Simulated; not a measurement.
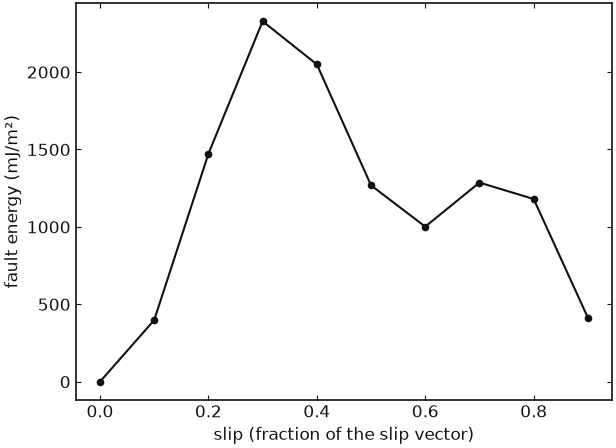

The figure shows the fault energy against slip for Al₂O₃, space group Cmc2_1 (No. 36).

Starting cell:
```
CELL_PARAMETERS angstrom
0.00000 5.46787 0.00000
-4.81718 2.73394 0.00000
0.00000 0.00000 9.77858
ATOMIC_POSITIONS crystal
Al 0.67106 0.33537 0.08613
Al 0.67106 0.33537 0.58613
Al 0.00643 0.66463 0.08613
Al 0.00643 0.66463 0.58613
Al 0.99357 0.33537 0.83613
Al 0.99357 0.33537 0.33613
Al 0.32894 0.66463 0.83613
Al 0.32894 0.66463 0.33613
O 0.21932 0.00000 0.86676
O 0.21932 0.00000 0.36676
O 0.65931 0.44211 0.91392
O 0.65931 0.44211 0.41392
O 0.10141 0.55789 0.91392
O 0.10141 0.55789 0.41392
O 0.89859 0.44211 0.66392
O 0.89859 0.44211 0.16392
O 0.34069 0.55789 0.66392
O 0.34069 0.55789 0.16392
O 0.78068 0.00000 0.11676
O 0.78068 0.00000 0.61676
```

Method: rigid slide of a crystal across a plane by tilting cell vector c, one fault a cell, unrelaxed, by plane-wave density functional theory with PAW datasets, free energies less that of the undisturbed cell; scalar-relativistic. Level: LDA, no spin polarisation.

| setting | value |
| --- | --- |
| wave cutoff | 420 eV |
| k mesh | 5×5×3 |
| occupations | Gaussian |
| smearing width | 0.05 eV |
| k shift | (0, 0, 0) (mesh steps) |
| start | relaxed |
| height of the cut | 0 (fraction of cell vector c) |
| slip vector | (1, 0) (multiples of cell vectors a and b) |

From this curve and the settings, what does the calculation give for the shear traction and gap on the k mesh at the same points?

The shear traction goes from 0.00 GPa at slip 0.0 to −14.01 GPa at 0.9, not monotonically, with a high of 22.00 GPa at 0.2. The gap on the k mesh stays open and runs from 4.279 eV at slip 0.0 to 4.087 eV at 0.9, with its least value, 3.522 eV, at 0.4.

```tsv
slip (fraction of the slip vector)	shear traction (GPa)	gap on the k mesh (eV)
0.0	0.00	4.279
0.1	14.36	4.164
0.2	22.00	3.851
0.3	5.75	3.538
0.4	-13.43	3.522
0.5	-11.60	3.666
0.6	2.01	3.766
0.7	4.89	3.748
0.8	-9.97	3.785
0.9	-14.01	4.087
```

Caveats: odd k mesh can miss points on the zone edge.

Cost: 10 of the runs behind this (LDA single point; inputs of 20 atoms) took 26 to 31 s of wall time each (median 29 s), on 2 threads of Intel Xeon at 2.5 GHz (Skylake/Cascade Lake). Launch command: `dft run input.yaml --threads 2 --pin off --max-ram 5120MiB --backend cpu --events-out ev --progress --plain --runs-dir out`. The hosts were shared with other jobs. The program was a development build.
